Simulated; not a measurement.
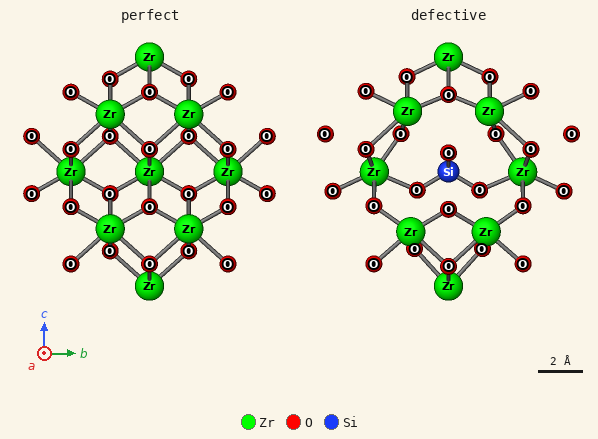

Left: perfect ZrO₂. Right: the same region with one point defect, after relaxing the atoms in a supercell of 48 sites. A ball-and-stick model of the atoms within 6.0 Å of one point, in a slice 4.2 Å thick across the line of sight, seen along the a axis.

Level of theory: DFT PBE, scalar-relativistic, plane waves, PAW. Set-up: plane-wave cutoff 420 eV; k-point mesh 2 × 2 × 2; occupations gaussian; smearing width 0.01 eV; mesh shifted by (0.5, 0.5, 0.5); no spin polarisation. The cell is small and the k-mesh coarse, so the numbers are rough. The axes drawn are those of the host's conventional cell.

Which defect is it?

A zirconium atom is replaced by silicon.

The charge state of the cell is 0.

How does the lattice respond?

In the host the Zr atom has 8 O at 2.08 to 2.43 Å; the Si atom ends with 4 O at 1.68 Å. Of the host's atoms, an oxygen atom moves furthest from its site, by 0.40 Å. Relaxing the atoms from the host's sites lowers the energy by 4.29 eV. At a tolerance of 0.02 Å the relaxed supercell has space group I-42m.

Wall time of the runs with 48 atoms in the input, where recorded: PBE single point, 7.9 s on 4 threads of AMD EPYC 7R43 (Zen 3); PBE relaxation, 4.5 min on 4 threads of Arm Neoverse V1. The times give a sense of scale, and aren't a controlled comparison. The machines were shared, and the program was a development build.
